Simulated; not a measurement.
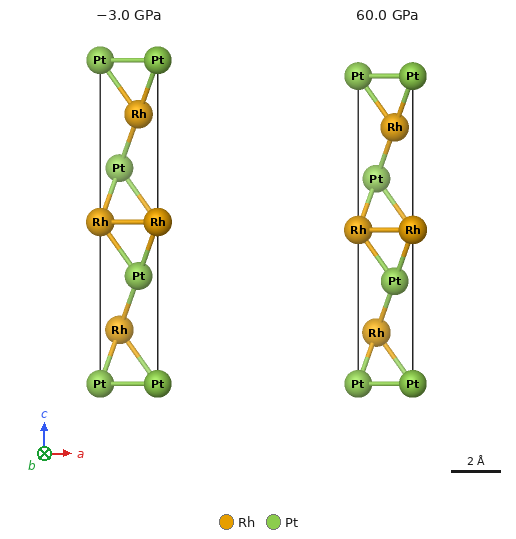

Crystalline PtRh (set up in R-3m), relaxed (cell and atoms) at several target pressures. The picture shows the first and the last member. The picture is a ball-and-stick view of the conventional cell (3 times the calculation's cell), seen along the b axis. Lengths and directions refer to the drawn axes.

Computed with an electronic-structure code: DFT PBEsol, scalar-relativistic, plane waves, PAW. Set-up: plane-wave cutoff 420 eV; k-point mesh 18 × 18 × 18; occupations gaussian; smearing width 0.1 eV; no spin polarisation; cell and atoms relaxed; force threshold 0.008 eV/Å.

```tsv
pressure (GPa)	volume (Å³/atom)	a (Å)	c (Å)
−3.0	14.424	2.736	13.348
0.0	14.272	2.726	13.302
3.0	14.131	2.717	13.259
8.0	13.911	2.703	13.191
15.0	?	?	?
30.0	13.137	2.651	12.946
60.0	12.379	2.599	12.695
```

Question: Fill in the missing row.

Answer: Murnaghan's form V = V₀(1 + B′P/B₀)^(−1/B′), with V₀ = 14.272 Å³ from the row at zero pressure, fits the other rows with B₀ = 295 GPa and B′ = 4.78 (largest miss 0.003 Å³). At 15.0 GPa it gives 14.272 × (1 + 4.78 × 15.0/295)^(−1/4.78) = 13.637 Å³ per atom. The calculation gives 13.635 Å³/atom (a = 2.685 Å, c = 13.105 Å). The estimate is 0.002 Å³/atom too high. From the first member to the last: Pt–Pt 2.736 → 2.599 Å, Rh–Rh 2.736 → 2.599 Å, Pt–Rh 2.729 → 2.594 Å.

The whole series:

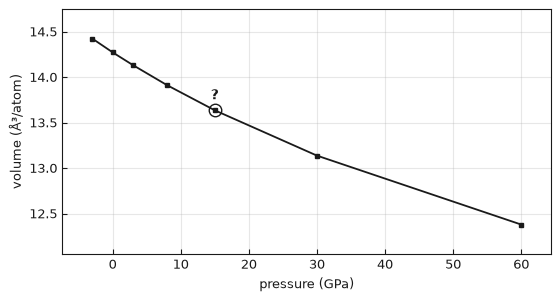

Cost: 7 of the runs behind this (inputs of 2 atoms) took 58 to 92 s of wall time each (median 60 s), on one thread (processor not recorded). Of these: PBEsol cell relaxation, 92 s. The program was a development build.
